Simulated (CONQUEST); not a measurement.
# Sn: 7 runs along one coordinate

System: Sn (I4₁/amd, 4 atoms in the cell).
Method: Kohn-Sham DFT of a periodic cell, PBE, PseudoDojo NC PBE, no spin polarisation (CONQUEST 1.3).

The 7 runs differ only in the geometry, by an even scaling of the cell at fixed fractional positions. The structure derives from a Materials Project entry.

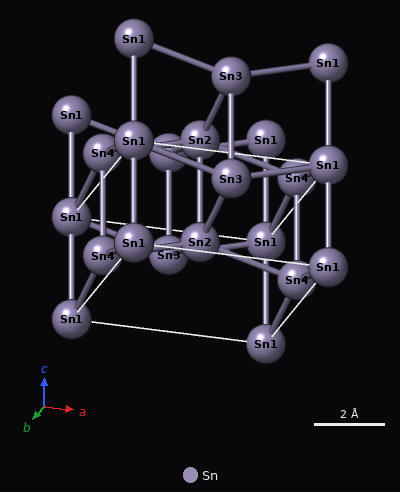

Figure 1. The structure of run 4 (ball-and-stick view of the cell of the calculation, set on other vectors, repeated 1 × 1 × 2, seen at an oblique angle; atoms are numbered from 1 in the order of the input).

## Input of run 4
```
IO.Title Sn
IO.Coordinates coords.dat
IO.FractionalAtomicCoords T
IO.Iprint 2
IO.Iprint_init 1
General.NumberOfSpecies 1
General.PseudopotentialType hamann
AtomMove.TypeOfRun static
AtomMove.FullStress T
Grid.PointsAlongX 32
Grid.PointsAlongY 60
Grid.PointsAlongZ 60
DM.SolutionMethod diagon
Diag.MPMesh T
Diag.GammaCentred T
Diag.MPMeshX 8
Diag.MPMeshY 5
Diag.MPMeshZ 5
Diag.kT 0.00183747
minE.SCTolerance 1e-6
SC.MaxIters 100
IO.AtomChargeOutput T
%block ChemicalSpeciesLabel
1 118.710 Sn
%endblock
```

Command:
```bash
Conquest
```

Lattice vectors (Å) and fractional positions of run 4:
```
   3.198604    0.000000    0.000000
   0.000000    5.880281    0.000000
   0.000000    0.000000    5.880281
Sn  0.000000  0.000000  0.000000
Sn  0.500000  0.500000  0.500000
Sn  0.250000  0.000000  0.500000
Sn  0.750000  0.500000  0.000000
```

Run 2 has the same physical settings and fractional positions; its lattice vectors (Å) are:
```
   3.155374    0.000000    0.000000
   0.000000    5.800808    0.000000
   0.000000    0.000000    5.800808
```

## Results, with one run withheld

| run | volume per atom (Å³) | free energy per atom, from the lowest run given (meV) | pressure (GPa) |
| --- | --- | --- | --- |
| 1 | 25.991 | 44.69 | 6.10 |
| 2 | 26.544 | ? | ? |
| 3 | 27.097 | 13.63 | 3.12 |
| 4 | 27.650 | 5.19 | 1.95 |
| 5 | 28.203 | 0.85 | 0.70 |
| 6 | 28.756 | 0.00 | −0.32 |
| 7 | 29.309 | 2.14 | −1.06 |

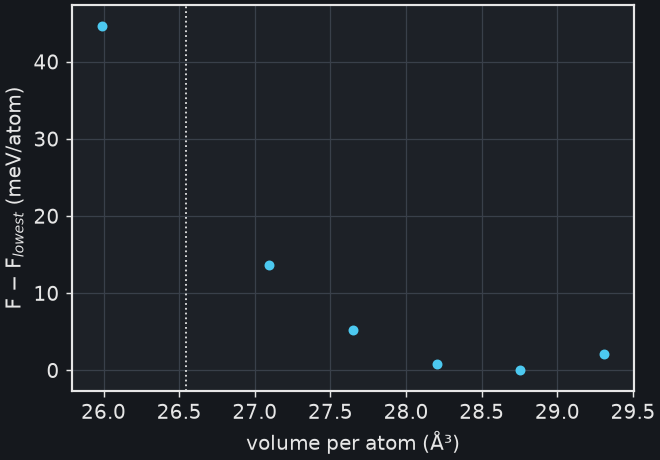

Figure 2. Free energy per atom of the runs given; the dotted line marks run 2.

Estimate the energy of run 2 from the others.

A cubic polynomial in V^(−2/3) (the Birch–Murnaghan form), fitted to the 6 runs given, misses them by at most 0.04 meV per atom. With x = V^(−2/3) − 0.10897 Å⁻², it reads F = 3.6714 + 3616 x + 8.8028e+05 x² + 7.6391e+06 x³ (meV per atom). At run 2 it gives 26.54 meV per atom, and the run itself gives 26.52. The slope of the fit gives a pressure −dF/dV of 4.47 GPa there, and the run prints 4.57 GPa. The two needn't agree exactly: the fit is approximate, and the printed stress carries an error of its own. The fit has its minimum at 28.628 Å³ per atom, where V d²F/dV² gives 47.3 GPa. Cell shape and fractional positions are held, so this is the stiffness under even scaling; the relaxed bulk modulus wasn't computed.

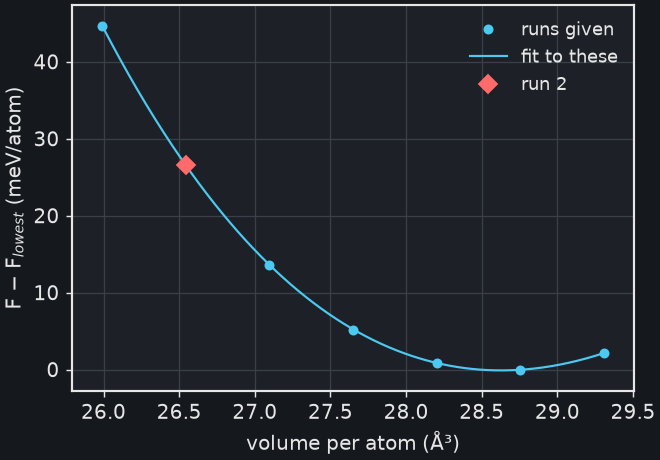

Figure 3. The fit and the withheld run.

## Some lines of the output (run 2)
```
[...]
          DFT Total Energy                 :      -315.165506297643276 Ha
          Free Energy (E-TS)               :      -315.171999239933996 Ha
          DFT Total Energy                 :      -315.170375537773111 Ha
          Free Energy (E-TS)               :      -315.171461240164092 Ha
          DFT Total Energy                 :      -315.170712233035260 Ha
          Free Energy (E-TS)               :      -315.171480632947805 Ha
          DFT Total Energy                 :      -315.170714149593323 Ha
          Free Energy (E-TS)               :      -315.171480741880998 Ha
          DFT Total Energy                 :      -315.170714244991757 Ha
          Free Energy (E-TS)               :      -315.171480746752877 Ha
          DFT Total Energy                 :      -315.170714256355552 Ha
      | Free Energy as E-TS      =      -315.171480746752877 Ha
      |* DFT total energy        =      -315.170714256355552 Ha
    force: Average pressure:      4.56547371 GPa
```

Notes: With a small basis of atomic orbitals these values can differ much from converged plane-wave results.

Run times: 7 timed runs behind this (PBE equation of state) took 42 to 57 s of wall time each (median 50 s), on one thread of Intel Xeon Platinum 8559C (Emerald Rapids). The hosts were shared with other jobs.
